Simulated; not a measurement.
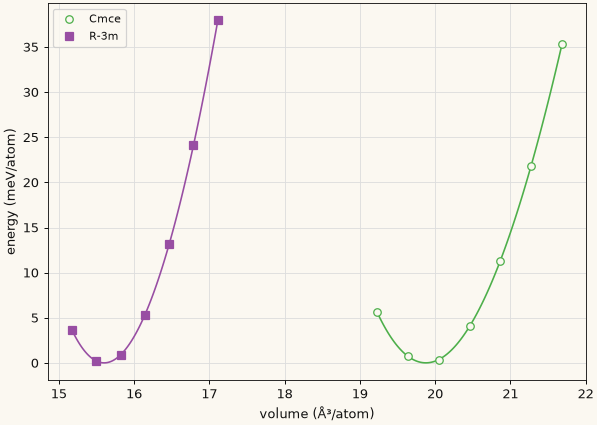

The figure shows the energy against volume, with one curve for each structure, for P. Each energy curve has its own zero, so the curves don't rank the structures.

Calculation: plane-wave DFT, no spin polarisation; energies at scaled volumes of the given cell, shape and fractions fixed, counted from the fit's minimum, third-order Birch-Murnaghan fit. Level: LDA.

```
       setting        value
    potentials  JTH PAW LDA
   wave cutoff       870 eV
density cutoff      4350 eV
```

Settings that differ: Cmce: k mesh 8×8×6, occupations Fermi–Dirac, smearing width 0.05 eV; R-3m: k mesh 9×9×9, occupations Gaussian, smearing width 0.15 eV.

Question: Order the curves by fitted equilibrium volume, smallest first.

Answer: R-3m 15.602, Cmce 19.877 Å³/atom.

Question: Order the curves by fitted bulk modulus, smallest first.

Answer: Cmce 80.3, R-3m 95.4 GPa.

Limits of the calculation: the atomic fractions, and in a volume scan the shape, are frozen while scaling, which makes layered, chain and framework solids too stiff.

Of two timed runs behind this (LDA equation of state; inputs of 2 to 4 atoms), the shorter took 43 s of wall time and the longer 61 s, on 1 to 2 threads of AMD EPYC 7R43 (Zen 3) or Intel Xeon Platinum 8259CL (Skylake/Cascade Lake). The hosts were shared, so the times are rough. The program was a development build.
